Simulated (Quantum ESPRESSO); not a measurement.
# WC: band-structure run (part 1 of 2)

The run: band-structure run of WC (Fm-3m, 2 atoms in the cell). Method and program: Kohn-Sham DFT of a periodic cell, LDA, GBRV 1.5 LDA, no spin polarisation (Quantum ESPRESSO 7.5).

The structure derives from a Materials Project entry.

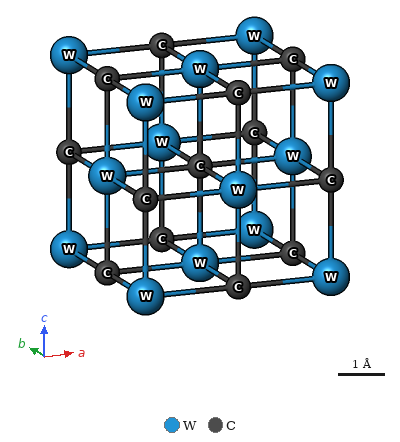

*The structure as given in the input (ball-and-stick view of the cell 4 times as large as that of the calculation, set on its symmetry axes, seen slightly off an axis).*

Near neighbours in the crystal (not all of them lie inside the picture): W has 6 C at 2.19 Å; C has 6 W at 2.19 Å.

**Key numbers**

- outcome: converged
- space group (tolerance 0.01 Å): Fm-3m (225)
- electrons treated: 18
- free energy: −2322.9245 eV
- Fermi energy of the self-consistent step: 21.518 eV
- gap on the k-point mesh: none (metallic)
- pressure: −15.11 GPa
- largest force (length of the vector): under 0.001 eV/Å
- hardware: 2 threads of Arm Neoverse V2, 112 GiB of memory available, shared host
- wall time: 16 s (CPU time 32 s)
- peak memory: 0.26 GiB

**Notes**

Notes on the run: negative rho. Spin–orbit coupling is left out, which matters for W. The cell is under a tension of 15.1 GPa at this level, so it is not at its volume of zero pressure.

**Input file**
```
&CONTROL
  calculation = 'scf'
  prefix = 'pwscf'
  outdir = './tmp'
  pseudo_dir = './pseudo'
  tprnfor = .true.
  tstress = .true.
  disk_io = 'low'
/
&SYSTEM
  ibrav = 0
  nat = 2
  ntyp = 2
  ecutwfc = 56
  ecutrho = 448
  nbnd = 15
  occupations = 'smearing'
  smearing = 'fd'
  degauss = 0.00367493
/
&ELECTRONS
  conv_thr = 4d-10
  electron_maxstep = 120
  mixing_beta = 0.5
/
ATOMIC_SPECIES
W    183.8400 w_lda_v1.2.uspp.F.UPF
C     12.0110 c_lda_v1.2.uspp.F.UPF
CELL_PARAMETERS angstrom
   0.0000000000    2.1926840000    2.1926840000
   2.1926840000    0.0000000000    2.1926840000
   2.1926840000    2.1926840000    0.0000000000
ATOMIC_POSITIONS crystal
W      0.0000000000    0.0000000000    0.0000000000
C      0.5000000000    0.5000000000    0.5000000000
K_POINTS automatic
10 10 10 0 0 0
```

**File bands.in**
```
&CONTROL
  calculation = 'bands'
  prefix = 'pwscf'
  outdir = './tmp'
  pseudo_dir = './pseudo'
  disk_io = 'low'
  verbosity = 'high'
/
&SYSTEM
  ibrav = 0
  nat = 2
  ntyp = 2
  ecutwfc = 56
  ecutrho = 448
  nbnd = 15
  occupations = 'smearing'
  smearing = 'fd'
  degauss = 0.00367493
/
&ELECTRONS
  conv_thr = 1d-08
  electron_maxstep = 120
  mixing_beta = 0.5
  diago_full_acc = .true.
  startingwfc = 'random'
/
ATOMIC_SPECIES
W    183.8400 w_lda_v1.2.uspp.F.UPF
C     12.0110 c_lda_v1.2.uspp.F.UPF
CELL_PARAMETERS angstrom
   0.0000000000    2.1926840000    2.1926840000
   2.1926840000    0.0000000000    2.1926840000
   2.1926840000    2.1926840000    0.0000000000
ATOMIC_POSITIONS crystal
W      0.0000000000    0.0000000000    0.0000000000
C      0.5000000000    0.5000000000    0.5000000000
K_POINTS crystal
60
 0.0000000000  0.0000000000  0.0000000000 1
 0.0625000000  0.0000000000  0.0625000000 1
 0.1250000000  0.0000000000  0.1250000000 1
 0.1875000000  0.0000000000  0.1875000000 1
 0.2500000000  0.0000000000  0.2500000000 1
 0.3125000000  0.0000000000  0.3125000000 1
 0.3750000000  0.0000000000  0.3750000000 1
 0.4375000000  0.0000000000  0.4375000000 1
 0.5000000000  0.0000000000  0.5000000000 1
 0.5000000000  0.0625000000  0.5625000000 1
 0.5000000000  0.1250000000  0.6250000000 1
 0.5000000000  0.1875000000  0.6875000000 1
 0.5000000000  0.2500000000  0.7500000000 1
 0.4375000000  0.3125000000  0.7500000000 1
 0.3750000000  0.3750000000  0.7500000000 1
 0.3375000000  0.3375000000  0.6750000000 1
 0.3000000000  0.3000000000  0.6000000000 1
 0.2625000000  0.2625000000  0.5250000000 1
 0.2250000000  0.2250000000  0.4500000000 1
 0.1875000000  0.1875000000  0.3750000000 1
 0.1500000000  0.1500000000  0.3000000000 1
 0.1125000000  0.1125000000  0.2250000000 1
 0.0750000000  0.0750000000  0.1500000000 1
 0.0375000000  0.0375000000  0.0750000000 1
 0.0000000000  0.0000000000  0.0000000000 1
 0.0625000000  0.0625000000  0.0625000000 1
 0.1250000000  0.1250000000  0.1250000000 1
 0.1875000000  0.1875000000  0.1875000000 1
 0.2500000000  0.2500000000  0.2500000000 1
 0.3125000000  0.3125000000  0.3125000000 1
 0.3750000000  0.3750000000  0.3750000000 1
 0.4375000000  0.4375000000  0.4375000000 1
 0.5000000000  0.5000000000  0.5000000000 1
 0.5250000000  0.4500000000  0.5250000000 1
 0.5500000000  0.4000000000  0.5500000000 1
 0.5750000000  0.3500000000  0.5750000000 1
 0.6000000000  0.3000000000  0.6000000000 1
 0.6250000000  0.2500000000  0.6250000000 1
 0.5833333333  0.2500000000  0.6666666667 1
 0.5416666667  0.2500000000  0.7083333333 1
 0.5000000000  0.2500000000  0.7500000000 1
 0.5000000000  0.2857142857  0.7142857143 1
 0.5000000000  0.3214285714  0.6785714286 1
 0.5000000000  0.3571428571  0.6428571429 1
 0.5000000000  0.3928571429  0.6071428571 1
 0.5000000000  0.4285714286  0.5714285714 1
 0.5000000000  0.4642857143  0.5357142857 1
 0.5000000000  0.5000000000  0.5000000000 1
 0.4821428571  0.4821428571  0.5357142857 1
 0.4642857143  0.4642857143  0.5714285714 1
 0.4464285714  0.4464285714  0.6071428571 1
 0.4285714286  0.4285714286  0.6428571429 1
 0.4107142857  0.4107142857  0.6785714286 1
 0.3928571429  0.3928571429  0.7142857143 1
 0.3750000000  0.3750000000  0.7500000000 1
 0.6250000000  0.2500000000  0.6250000000 1
 0.5937500000  0.1875000000  0.5937500000 1
 0.5625000000  0.1250000000  0.5625000000 1
 0.5312500000  0.0625000000  0.5312500000 1
 0.5000000000  0.0000000000  0.5000000000 1
```

Launch command:
```bash
OMP_NUM_THREADS=1 mpirun -n 2 pw.x -nk 2 -in pw.in > pw.out
OMP_NUM_THREADS=1 mpirun -n 2 pw.x -nk 2 -in bands.in > bands.out
```

**The program's output**
```
This program is part of the open-source Quantum ESPRESSO suite
     for quantum simulation of materials; please cite
         "P. Giannozzi et al., J. Phys.:Condens. Matter 21 395502 (2009);
         "P. Giannozzi et al., J. Phys.:Condens. Matter 29 465901 (2017);
         "P. Giannozzi et al., J. Chem. Phys. 152 154105 (2020);
          URL
     in publications or presentations arising from this work. More details at

     Message from routine setup:
     using ibrav=0 with symmetry is DISCOURAGED, use correct ibrav instead

     K-points division:     npool     =       2
     Subspace diagonalization in iterative solution of the eigenvalue problem:
     a serial algorithm will be used

     G-vector sticks info
     --------------------
     sticks:   dense  smooth     PW     G-vecs:    dense   smooth      PW
     Sum        1069     517    163                22899     7991    1459

     Using Slab Decomposition

     bravais-lattice index     =            0
     lattice parameter (alat)  =       5.8599  a.u.
     unit-cell volume          =     142.2836 (a.u.)^3
     number of atoms/cell      =            2
     number of atomic types    =            2
     number of electrons       =        18.00
     number of Kohn-Sham states=           15
     kinetic-energy cutoff     =      56.0000  Ry
     charge density cutoff     =     448.0000  Ry
     scf convergence threshold =      4.0E-10
     mixing beta               =       0.5000
     number of iterations used =            8  plain     mixing
     Exchange-correlation= SLA  PZ   NOGX NOGC
                           (   1   1   0   0   0   0   0)

     celldm(1)=   5.859896  celldm(2)=   0.000000  celldm(3)=   0.000000
     celldm(4)=   0.000000  celldm(5)=   0.000000  celldm(6)=   0.000000

     crystal axes: (cart. coord. in units of alat)
               a(1) = (   0.000000   0.707107   0.707107 )
               a(2) = (   0.707107   0.000000   0.707107 )
               a(3) = (   0.707107   0.707107   0.000000 )

     reciprocal axes: (cart. coord. in units 2 pi/alat)
               b(1) = ( -0.707107  0.707107  0.707107 )
               b(2) = (  0.707107 -0.707107  0.707107 )
               b(3) = (  0.707107  0.707107 -0.707107 )

     PseudoPot. # 1 for W  read from file:
     w_lda_v1.2.uspp.F.UPF
     Pseudo is Ultrasoft + core correction, Zval = 14.0
     Generated by new atomic code, or converted to UPF format
     Using radial grid of  923 points,  8 beta functions with:
                l(1) =   0
                l(2) =   0
                l(3) =   0
                l(4) =   1
                l(5) =   1
                l(6) =   2
                l(7) =   2
                l(8) =   3
     Q(r) pseudized with  6 coefficients,  rinner =    1.350   1.350   1.350
                                                       1.350   1.350   1.350
                                                       1.350

     PseudoPot. # 2 for C  read from file:
     c_lda_v1.2.uspp.F.UPF
     Pseudo is Ultrasoft + core correction, Zval =  4.0
     Generated by new atomic code, or converted to UPF format
     Using radial grid of  721 points,  4 beta functions with:
                l(1) =   0
                l(2) =   0
                l(3) =   1
                l(4) =   1
     Q(r) pseudized with  8 coefficients,  rinner =    1.100   1.100   1.100

     atomic species   valence    mass     pseudopotential
     W                14.00   183.84000     W ( 1.00)
     C                 4.00    12.01100     C ( 1.00)

     48 Sym. Ops., with inversion, found

   Cartesian axes

     site n.     atom                  positions (alat units)
         1        W      tau(   1) = (   0.0000000   0.0000000   0.0000000  )
         2        C      tau(   2) = (   0.7071068   0.7071068   0.7071068  )

     number of k points=    47  Fermi-Dirac smearing, width (Ry)=  0.0037
                       cart. coord. in units 2pi/alat
        k(    1) = (   0.0000000   0.0000000   0.0000000), wk =   0.0020000
        k(    2) = (   0.0707107   0.0707107  -0.0707107), wk =   0.0160000
        k(    3) = (   0.1414214   0.1414214  -0.1414214), wk =   0.0160000
        k(    4) = (   0.2121320   0.2121320  -0.2121320), wk =   0.0160000
        k(    5) = (   0.2828427   0.2828427  -0.2828427), wk =   0.0160000
        k(    6) = (  -0.3535534  -0.3535534   0.3535534), wk =   0.0080000
        k(    7) = (   0.1414214  -0.0000000   0.0000000), wk =   0.0120000
        k(    8) = (   0.2121320   0.0707107  -0.0707107), wk =   0.0480000
        k(    9) = (   0.2828427   0.1414214  -0.1414214), wk =   0.0480000
        k(   10) = (   0.3535534   0.2121320  -0.2121320), wk =   0.0480000
        k(   11) = (  -0.2828427  -0.4242641   0.4242641), wk =   0.0480000
        k(   12) = (  -0.2121320  -0.3535534   0.3535534), wk =   0.0480000
        k(   13) = (  -0.1414214  -0.2828427   0.2828427), wk =   0.0480000
        k(   14) = (  -0.0707107  -0.2121320   0.2121320), wk =   0.0480000
        k(   15) = (   0.0000000  -0.1414214   0.1414214), wk =   0.0240000
        k(   16) = (   0.2828427  -0.0000000   0.0000000), wk =   0.0120000
        k(   17) = (   0.3535534   0.0707107  -0.0707107), wk =   0.0480000
        k(   18) = (   0.4242641   0.1414214  -0.1414214), wk =   0.0480000
        k(   19) = (  -0.2121320  -0.4949747   0.4949747), wk =   0.0480000
        k(   20) = (  -0.1414214  -0.4242641   0.4242641), wk =   0.0480000
        k(   21) = (  -0.0707107  -0.3535534   0.3535534), wk =   0.0480000
        k(   22) = (   0.0000000  -0.2828427   0.2828427), wk =   0.0240000
        k(   23) = (   0.4242641   0.0000000  -0.0000000), wk =   0.0120000
        k(   24) = (   0.4949747   0.0707107  -0.0707107), wk =   0.0480000
        k(   25) = (  -0.1414214  -0.5656854   0.5656854), wk =   0.0480000
        k(   26) = (  -0.0707107  -0.4949747   0.4949747), wk =   0.0480000
        k(   27) = (  -0.0000000  -0.4242641   0.4242641), wk =   0.0240000
        k(   28) = (   0.5656854  -0.0000000   0.0000000), wk =   0.0120000
        k(   29) = (  -0.0707107  -0.6363961   0.6363961), wk =   0.0480000
        k(   30) = (   0.0000000  -0.5656854   0.5656854), wk =   0.0240000
        k(   31) = (  -0.7071068   0.0000000   0.0000000), wk =   0.0060000
        k(   32) = (   0.2828427   0.1414214   0.0000000), wk =   0.0480000
        k(   33) = (   0.3535534   0.2121320  -0.0707107), wk =   0.0960000
        k(   34) = (  -0.2828427  -0.4242641   0.5656854), wk =   0.0960000
        k(   35) = (  -0.2121320  -0.3535534   0.4949747), wk =   0.0480000
        k(   36) = (   0.4242641   0.1414214  -0.0000000), wk =   0.0480000
        k(   37) = (  -0.2121320  -0.4949747   0.6363961), wk =   0.0960000
        k(   38) = (  -0.1414214  -0.4242641   0.5656854), wk =   0.0960000
        k(   39) = (  -0.0707107  -0.3535534   0.4949747), wk =   0.0960000
        k(   40) = (   0.0000000  -0.2828427   0.4242641), wk =   0.0480000
        k(   41) = (  -0.1414214  -0.5656854   0.7071068), wk =   0.0480000
        k(   42) = (  -0.0707107  -0.4949747   0.6363961), wk =   0.0960000
        k(   43) = (   0.0000000  -0.4242641   0.5656854), wk =   0.0480000
        k(   44) = (  -0.7071068   0.1414214   0.0000000), wk =   0.0240000
        k(   45) = (  -0.1414214  -0.4242641   0.7071068), wk =   0.0480000
        k(   46) = (  -0.0707107  -0.3535534   0.6363961), wk =   0.0480000
        k(   47) = (  -0.7071068   0.2828427   0.0000000), wk =   0.0240000

     Dense  grid:    22899 G-vectors     FFT dimensions: (  40,  40,  40)

     Smooth grid:     7991 G-vectors     FFT dimensions: (  27,  27,  27)

     Initial potential from superposition of free atoms

     starting charge      17.8997, renormalised to      18.0000

     negative rho (up, down):  5.984E-02 0.000E+00
     Starting wfcs are   17 randomized atomic wfcs

     Self-consistent Calculation

     iteration #  1     ecut=    56.00 Ry     beta= 0.50
     Davidson diagonalization with overlap
     ethr =  1.00E-02,  avg # of iterations =  2.8

     negative rho (up, down):  6.101E-02 0.000E+00

     total energy              =    -170.50693492 Ry
     estimated scf accuracy    <       0.58204434 Ry

     iteration #  2     ecut=    56.00 Ry     beta= 0.50
     Davidson diagonalization with overlap
     ethr =  3.23E-03,  avg # of iterations =  2.0

     negative rho (up, down):  6.262E-02 0.000E+00

     total energy              =    -170.67388204 Ry
     estimated scf accuracy    <       0.32506937 Ry

     iteration #  3     ecut=    56.00 Ry     beta= 0.50
     Davidson diagonalization with overlap
     ethr =  1.81E-03,  avg # of iterations =  1.3

     negative rho (up, down):  6.408E-02 0.000E+00

     total energy              =    -170.73138943 Ry
     estimated scf accuracy    <       0.00187752 Ry

     iteration #  4     ecut=    56.00 Ry     beta= 0.50
     Davidson diagonalization with overlap
     ethr =  1.04E-05,  avg # of iterations =  3.1

     negative rho (up, down):  6.447E-02 0.000E+00

     total energy              =    -170.73181978 Ry
     estimated scf accuracy    <       0.00007716 Ry

     iteration #  5     ecut=    56.00 Ry     beta= 0.50
     Davidson diagonalization with overlap
     ethr =  4.29E-07,  avg # of iterations =  2.6

     negative rho (up, down):  6.428E-02 0.000E+00

     total energy              =    -170.73179620 Ry
     estimated scf accuracy    <       0.00005228 Ry

     iteration #  6     ecut=    56.00 Ry     beta= 0.50
     Davidson diagonalization with overlap
     ethr =  2.90E-07,  avg # of iterations =  2.0

     negative rho (up, down):  6.425E-02 0.000E+00

     total energy              =    -170.73180419 Ry
     estimated scf accuracy    <       0.00000055 Ry
```
